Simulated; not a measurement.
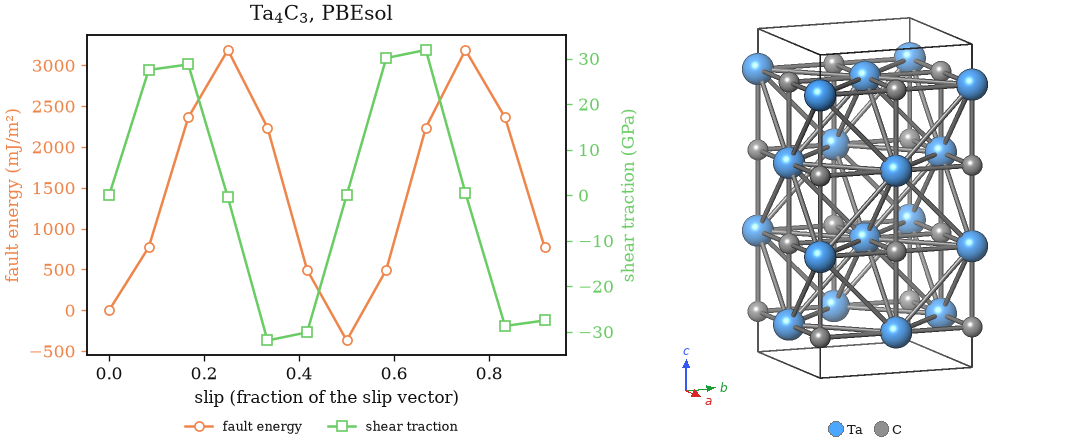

Calculation: rigid slide of a crystal across a plane by tilting cell vector c, one fault a cell, unrelaxed, by plane-wave density functional theory with PAW datasets, free energies less that of the undisturbed cell; scalar-relativistic. Level: PBEsol, no spin polarisation.

| setting | value |
| --- | --- |
| wave cutoff | 420 eV |
| k mesh | 9×9×5 |
| occupations | Gaussian |
| smearing width | 0.15 eV |
| k shift | (0, 0, 0) (mesh steps) |
| start | relaxed |
| height of the cut | 0 (fraction of cell vector c) |
| slip vector | (1, -1) (multiples of cell vectors a and b) |

Structure:
```yaml
crystal:
  lattice:
    - [0.00000, -4.40260, 0.00000]
    - [0.00000, 0.00000, -4.40260]
    - [8.80520, 0.00000, 0.00000]
  atoms:
    - { symbol: Ta, position: [0.50000, 0.50000, 0.87500] }
    - { symbol: Ta, position: [0.50000, 0.50000, 0.37500] }
    - { symbol: Ta, position: [0.00000, 0.50000, 0.12500] }
    - { symbol: Ta, position: [0.00000, 0.50000, 0.62500] }
    - { symbol: Ta, position: [0.50000, 0.00000, 0.12500] }
    - { symbol: Ta, position: [0.50000, 0.00000, 0.62500] }
    - { symbol: Ta, position: [0.00000, 0.00000, 0.37500] }
    - { symbol: Ta, position: [0.00000, 0.00000, 0.87500] }
    - { symbol: C, position: [0.00000, 0.00000, 0.12500] }
    - { symbol: C, position: [0.00000, 0.00000, 0.62500] }
    - { symbol: C, position: [0.50000, 0.00000, 0.87500] }
    - { symbol: C, position: [0.50000, 0.00000, 0.37500] }
    - { symbol: C, position: [0.00000, 0.50000, 0.87500] }
    - { symbol: C, position: [0.00000, 0.50000, 0.37500] }
```

Caption: Fault energy and shear traction against slip for Ta₄C₃, space group Pm-3m (No. 221). The cell is drawn beside the plot.

The points at slip 0.5833, 0.6667, 0.75, 0.8333 and 0.9167 follow from computed ones by symmetry.

The highest fault energy among the points, a lower bound to the barrier to rigid slip along this vector, is 3190 mJ/m² at slip 0.25; at slip 0.5 the energy lies below that of the undisturbed crystal (−370 mJ/m²), which is therefore not the lowest state along this slip. The shear traction goes from 0.00 GPa at slip 0.0000 to −27.51 GPa at 0.9167, not monotonically, with a low of −31.90 GPa at 0.3333 and a high of 31.90 GPa at 0.6667. The spacing at cut is 2.2 Å.

Cost: 7 of the runs behind this (PBEsol single point; inputs of 14 atoms) took 11 to 61 s of wall time each (median 43 s), on 2 threads of Intel Xeon Platinum 8488C (Sapphire Rapids). Launch command: `dft run input.yaml --threads 2 --pin off --max-ram 5120MiB --backend cpu --events-out ev --progress --plain --runs-dir out`. The hosts were shared with other jobs. The program was a development build.
